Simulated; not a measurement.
**Two runs on EuMg2Sb2**

System: EuMg2Sb2 (P-3m1, 5 atoms in the cell).
Method of run A: DFT PBEsol, scalar-relativistic, plane waves, PAW, spin-polarised.

The structure derives from an entry of the Crystallography Open Database. Text and figures count atoms from 1; the logs count them from 0 in places.

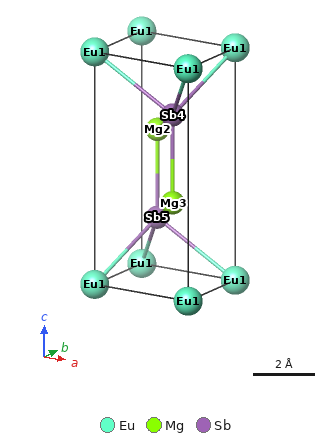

**Figure 1.** The structure as given in the input (ball-and-stick view of the cell of the calculation, seen slightly off an axis; atoms are numbered from 1 in the order of the input). An atom can appear more than once, as a periodic image. Near neighbours in the periodic cell (some may lie outside the picture): Eu has 6 Sb at 3.35 Å; Mg has 4 Sb at 2.87 to 2.93 Å; Sb has 3 Eu at 3.35 Å and 4 Mg at 2.87 to 2.93 Å.

The input, run A:
```yaml
crystal:
  lattice:
    - [4.71059858, 0.0, 0.0]
    - [-2.35529929, 4.07949804, 0.0]
    - [0.0, 0.0, 7.74966155]
  atoms:
    - { symbol: Eu, position: [0.0, 0.0, 0.0], spin: 7.55 }
    - { symbol: Mg, position: [0.3333333333, 0.6666666667, 0.6308] }
    - { symbol: Mg, position: [0.6666666667, 0.3333333333, 0.3692] }
    - { symbol: Sb, position: [0.6666666667, 0.3333333333, 0.7471] }
    - { symbol: Sb, position: [0.3333333333, 0.6666666667, 0.2529] }
basis:
  ecutwfc: 420
kpoints:
  mp_grid: { grid: [9, 9, 4] }
hamiltonian:
  xc: pbesol
scf:
  occupations: { method: gaussian, width: 0.05 }
  lower_state_search: "off"
output:
  forces: true
  stress: true
  eigenvalues: true
  populations: true
  hubbard: { sites: [{ species: Eu, l: f }] }
  write_density: true
  write_potential: true
  elf: true
  volumetric_format: npy
magnetization:
  spin_polarized: true
relax:
  adjacent_minimum: "off"
  f_tol: 0.005
  max_steps: 80
  cell: { stress_tol: 0.05 }
```

Launched with:
```bash
dft run input.yaml --threads 8 --pin off --max-ram 14336MiB --backend cpu --events-out ev --progress --plain --runs-dir out
```

Hardware: 8 threads of Arm Neoverse V1, 24 GiB of memory available, shared host.

Output, shortened to warnings, some set-up lines, iterations and results (run A):
```
Basis set: ecut = 420 eV, 2875 PW (Γ), exchange–correlation on 64×64×108 points (8 copies of the dense FFT grid, shifted against one another)
Symmetry: 12 space group operations
k-points: 43 of 324
Initial density: superposition of atomic densities (chi_scale 0.1, normalization cell)
[...]
SCF iter   1: F=—  HF=-25307.226885 eV  |F-HF|=—  |Δ(HF+E_count)|=         —  Δρ=1.62e-1 (↑1.62e-1 ↓1.18e-1)  dr2=5.67e0  dr2_m=2.65e1  M=7.000 μB ∫|m|=7.576 μB  β_m=1.00  …
SCF iter   2: F=—  HF=-25301.222547 eV  |F-HF|=—  |Δ(HF+E_count)|=    6.00e0  Δρ=2.95e-2 (↑2.95e-2 ↓1.51e-2)  dr2=1.66e0  dr2_m=5.39e-1  M=7.000 μB ∫|m|=7.310 μB  β_m=1.00  …
SCF iter   3: F=—  HF=-25303.804597 eV  |F-HF|=—  |Δ(HF+E_count)|=    2.58e0  Δρ=6.82e-3 (↑6.82e-3 ↓5.53e-3)  dr2=3.63e-1  dr2_m=9.83e-3  M=7.000 μB ∫|m|=7.186 μB  β_m=0.30  …
SCF iter   4: F=—  HF=-25305.963772 eV  |F-HF|=—  |Δ(HF+E_count)|=    2.16e0  Δρ=6.35e-3 (↑6.35e-3 ↓3.71e-3)  dr2=1.18e-1  dr2_m=9.53e-3  M=7.000 μB ∫|m|=7.207 μB  β_m=1.00  …
SCF iter   5: F=—  HF=-25307.268896 eV  |F-HF|=—  |Δ(HF+E_count)|=    1.31e0  Δρ=1.14e-2 (↑1.14e-2 ↓2.01e-3)  dr2=1.77e-1  dr2_m=5.56e-2  M=6.978 μB ∫|m|=7.114 μB  β_m=0.30  …
[... 54 lines ...]
SCF iter   6: F=—  HF=-25308.463660 eV  |F-HF|=—  |Δ(HF+E_count)|=   1.45e-9  Δρ=3.40e-7 (↑3.40e-7 ↓2.63e-7)  dr2=7.13e-10  dr2_m=1.98e-11  M=7.000 μB ∫|m|=7.167 μB  β_m=0.92 …
SCF iter   7: F=—  HF=-25308.463660 eV  |F-HF|=—  |Δ(HF+E_count)|=  3.93e-10  Δρ=9.62e-8 (↑9.32e-8 ↓9.62e-8)  dr2=1.67e-10  dr2_m=5.13e-13  M=7.000 μB ∫|m|=7.167 μB  β_m=0.96 …
SCF iter   8: F=-25308.463660 eV  HF=-25308.463660 eV  |F-HF|=3.64e-11  |Δ(HF+E_count)|=  1.46e-11  Δρ=1.05e-7 (↑1.05e-7 ↓3.25e-8)  dr2=3.48e-11  dr2_m=3.87e-12  M=7.000 μB …
SCF 5 converged in 8 iterations: F = -25308.463660 eV  dr2 = 3.48e-11
relax step   5: F+E_penalty+E_count = -25308.46366005 eV  Δ(F+E_penalty+E_count) = +1.661e-3 eV  max|allowed force component| = 8.484e-4 eV/Å  Δτ_max = 0.0000 Å  P = -0.019 …
basis re-selected at this cell: Δ(F+E_penalty+E_count) = +1.661e-3 eV, ΔP = -0.001 GPa vs the last step (what re-selecting the basis moved, of the pressure what is left beyond the Pulay correction that the steps carried, after the strain that the cell walked since its last selection, with what the …
SCF converged after 8 iterations
Magnetization: 7.0000 μB (37.0000 up, 30.0000 down)
Absolute magnetization: 7.1698 μB (∫|ρ↑−ρ↓|, with the PAW one-centre terms)
Spin contamination: 0.0190 ħ² per cell (⟨S²⟩ above its minimum at these occupations)
Per-site moments (μB) at R_I (Å): [(6.829118925885042, 1.3471367401914216), (-0.0009988374413298258, 1.1740012819140866), (-0.0009988374413298373, 1.1740012819140864), (-0.024260380397878385, 1.1740012819140866), (-0.024260380397878256, 1.1740012819140864)]
Free energy (F): -25308.463660 eV
Harris-Foulkes:  -25308.463660 eV  (|F-HF|=3.64e-11)
Internal energy: -25308.462108 eV  (E = F + TS)
E sigma→0 (E₀):  -25308.462884 eV
Entropy (-TS):   -0.001553 eV (-0.311 meV/atom)
Fermi energy:    8.816270 eV
--- Per-component energies (eV) ---
  E_band       = -1070.490807
  E_kinetic    = 922.021026
  E_local      = -8707.196105  (includes V_loc(G=0)·N_el)
  E_nonlocal   = 1398.845735
  E_hartree    = 3530.293035
  E_xc         = -509.587607
  E_vxc        = -471.942952  (∫ρ·V_xc dr)
  E_paw        = -15852.956358  (= ΣΔE_a)
  E_vpaw       = -1272.804427  (= ΣTr[D̂ρ^β])
  E_aug_tail   = -0.000009  (compensation charges beyond the density's cutoff)
  E_ewald      = -6091.250093
  E_core_change = 1.368270  (= ΣΔE_core)
  E_smearing   = -0.001553  (= −TS)
  E_closure    = 0.000000  (closes the sum)
  Σ components = -25308.463660   (vs F -25308.463660, Δ=0.00e0)
--- Forces (eV/Å), atoms counted from 1 ---
  atom   1  Eu     0.00000000     0.00000000     0.00000000
  atom   2  Mg     0.00000000    -0.00000000     0.00005854
  atom   3  Mg     0.00000000     0.00000000    -0.00005854
  atom   4  Sb     0.00000000     0.00000000    -0.00084837
  atom   5  Sb     0.00000000    -0.00000000     0.00084837
  max |Σ_I F_I| component: 9.25e-18 eV/Å
--- Stress (GPa, compression-positive) ---
       -0.019359       0.000000       0.000000
       -0.000000      -0.019359      -0.000000
        0.000000      -0.000000      -0.017550
  P = ⅓ Tr σ = -0.0188 GPa (-0.188 kbar)
[...]
```

For run B the input was changed thus:
```diff
+  hubbard: { sites: [{ species: Eu, l: f, u_eff: 4.0 }], double_counting: fll }
+  mixing: { algorithm: msr1, beta: 0.05 }
-  populations: true
-  hubbard: { sites: [{ species: Eu, l: f }] }
-  write_density: true
-  write_potential: true
-  elf: true
-  volumetric_format: npy
```

What does this change do to the results?

The total energies belong to different models, so their difference says nothing on which is more stable or more accurate. A gap of 0.27 eV opens on the mesh, where run A has none. The volume per atom goes from 28.34 to 28.79 Å³. The SCF takes 49 iterations over all geometry steps against 54.

Output, shortened to warnings, some set-up lines, iterations and results (run B):
```
Basis set: ecut = 420 eV, 2875 PW (Γ), exchange–correlation on 64×64×108 points (8 copies of the dense FFT grid, shifted against one another)
Symmetry: 12 space group operations
k-points: 43 of 324
Initial density: superposition of atomic densities (chi_scale 0.1, normalization cell)
[...]
SCF iter   1: F=—  HF=-25307.129899 eV  |F-HF|=—  |Δ(HF+E_count)|=         —  Δρ=1.62e-1 (↑1.62e-1 ↓1.20e-1)  dr2=5.22e0  dr2_m=2.67e1  M=7.000 μB ∫|m|=7.638 μB  β_m=1.00  …
SCF iter   2: F=—  HF=-25296.449000 eV  |F-HF|=—  |Δ(HF+E_count)|=    1.07e1  Δρ=4.74e-2 (↑4.74e-2 ↓1.66e-2)  dr2=3.79e0  dr2_m=1.14e0  M=7.000 μB ∫|m|=7.409 μB  β_m=1.00  …
SCF iter   3: F=—  HF=-25293.672092 eV  |F-HF|=—  |Δ(HF+E_count)|=    2.78e0  Δρ=2.18e-2 (↑2.18e-2 ↓8.92e-3)  dr2=1.55e0  dr2_m=1.58e-1  M=7.000 μB ∫|m|=7.320 μB  β_m=1.00  …
SCF iter   4: F=—  HF=-25293.786398 eV  |F-HF|=—  |Δ(HF+E_count)|=   1.14e-1  Δρ=7.01e-2 (↑7.01e-2 ↓7.09e-3)  dr2=8.65e0  dr2_m=1.48e0  M=6.802 μB ∫|m|=6.912 μB  β_m=0.05  …
SCF iter   5: F=—  HF=-25294.373455 eV  |F-HF|=—  |Δ(HF+E_count)|=   5.87e-1  Δρ=8.52e-3 (↑8.52e-3 ↓6.30e-3)  dr2=4.54e-1  dr2_m=9.58e-3  M=7.000 μB ∫|m|=7.277 μB  β_m=1.00  …
[... 49 lines ...]
SCF iter   6: F=—  HF=-25308.313372 eV  |F-HF|=—  |Δ(HF+E_count)|=   6.48e-9  Δρ=4.50e-7 (↑4.50e-7 ↓3.48e-7)  dr2=1.07e-9  dr2_m=3.09e-11  M=7.000 μB ∫|m|=7.196 μB  β_m=0.86  …
SCF iter   7: F=—  HF=-25308.313372 eV  |F-HF|=—  |Δ(HF+E_count)|=  1.31e-10  Δρ=1.60e-7 (↑1.60e-7 ↓9.62e-8)  dr2=1.45e-10  dr2_m=6.76e-12  M=7.000 μB ∫|m|=7.196 μB  β_m=0.93 …
SCF iter   8: F=-25308.313372 eV  HF=-25308.313372 eV  |F-HF|=3.64e-12  |Δ(HF+E_count)|=  4.00e-11  Δρ=3.85e-8 (↑3.85e-8 ↓2.85e-8)  dr2=9.15e-12  dr2_m=4.33e-13  M=7.000 μB …
SCF 5 converged in 8 iterations: F = -25308.313372 eV  dr2 = 9.15e-12
relax step   5: F+E_penalty+E_count = -25308.31337209 eV  Δ(F+E_penalty+E_count) = +1.237e-3 eV  max|allowed force component| = 1.546e-3 eV/Å  Δτ_max = 0.0000 Å  P = -0.012 …
basis re-selected at this cell: Δ(F+E_penalty+E_count) = +1.237e-3 eV, ΔP = +0.000 GPa vs the last step (what re-selecting the basis moved, of the pressure what is left beyond the Pulay correction that the steps carried, after the strain that the cell walked since its last selection, with what the …
SCF converged after 8 iterations
Magnetization: 7.0000 μB (37.0000 up, 30.0000 down)
Absolute magnetization: 7.1972 μB (∫|ρ↑−ρ↓|, with the PAW one-centre terms)
Spin contamination: 0.0123 ħ² per cell (⟨S²⟩ above its minimum at these occupations)
Per-site moments (μB) at R_I (Å): [(6.915754439915242, 1.3589216267514626), (-0.00699638660507788, 1.1764683495693342), (-0.00699638660507759, 1.1764683495693342), (-0.023263166902470985, 1.1764683495693342), (-0.023263166902471266, 1.1764683495693342)]
Free energy (F): -25308.313372 eV
Harris-Foulkes:  -25308.313372 eV  (|F-HF|=3.64e-12)
Internal energy: -25308.313372 eV  (E = F + TS)
E sigma→0 (E₀):  -25308.313372 eV
Entropy (-TS):   -0.000000 eV (-0.000 meV/atom)
Fermi energy:    8.416696 eV
--- Per-component energies (eV) ---
  E_band       = -1089.188501
  E_kinetic    = 919.751985
  E_local      = -8765.004222  (includes V_loc(G=0)·N_el)
  E_nonlocal   = 1405.257523
  E_hartree    = 3556.303386
  E_xc         = -508.176276
  E_vxc        = -470.136581  (∫ρ·V_xc dr)
  E_hubbard    = 0.082208  (on-site DFT+U / exact-exchange correction)
  E_vhub       = -13.800426  (the Hubbard potential's part of the band-sum identity)
  E_paw        = -15856.498596  (= ΣΔE_a)
  E_vpaw       = -1277.863616  (= ΣTr[D̂ρ^β])
  E_aug_tail   = -0.000009  (compensation charges beyond the density's cutoff)
  E_ewald      = -6061.397640
  E_core_change = 1.368270  (= ΣΔE_core)
  E_smearing   = -0.000000  (= −TS)
  E_closure    = 0.000000  (closes the sum)
  Σ components = -25308.313372   (vs F -25308.313372, Δ=0.00e0)
--- Forces (eV/Å), atoms counted from 1 ---
  atom   1  Eu     0.00000000     0.00000000     0.00000000
  atom   2  Mg     0.00000000     0.00000000    -0.00011712
  atom   3  Mg    -0.00000000    -0.00000000     0.00011712
  atom   4  Sb     0.00000000    -0.00000000    -0.00154551
  atom   5  Sb     0.00000000     0.00000000     0.00154551
  max |Σ_I F_I| component: 1.85e-17 eV/Å
--- Stress (GPa, compression-positive) ---
       -0.012908       0.000000      -0.000000
[...]
```

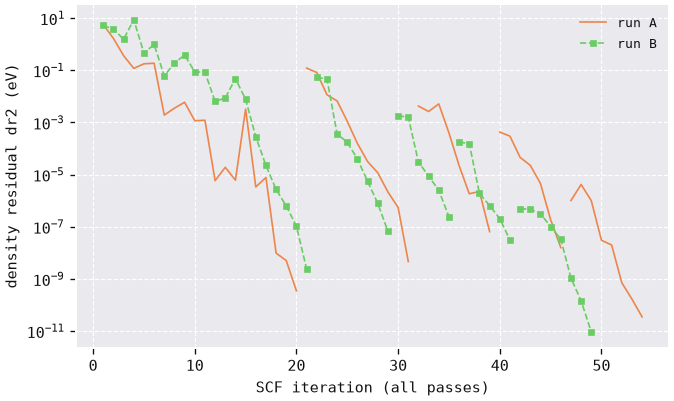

**Figure 2.** Convergence of the two runs: density residual dr2 against the SCF iteration. A break in a curve parts two SCF passes. Run A takes 54 iterations in all, and run B takes 49.

The two runs side by side:

| quantity | run A | run B |
| --- | --- | --- |
| outcome | converged | converged |
| free energy per atom (eV) | −5061.6927 | −5061.6627 |
| gap on the mesh (eV) | 0.00 | 0.27 |
| net moment of the cell (μB) | 7.00 | 7.00 |
| absolute moment of the cell (μB) | 7.17 | 7.20 |
| pressure (GPa) | −0.02 | −0.01 |
| volume per atom (Å³) | 28.34 | 28.79 |
| largest force (eV/Å) | 0.001 | 0.002 |
| SCF iterations | 54 | 49 |
| irreducible k-points | 43 | 43 |
| wall time (shared host) | 34 s | 33 s |

For run A: The electronic state found may not be the lowest one. For run B: DFT+U on an f shell has many self-consistent states, and spin–orbit coupling is left out here.
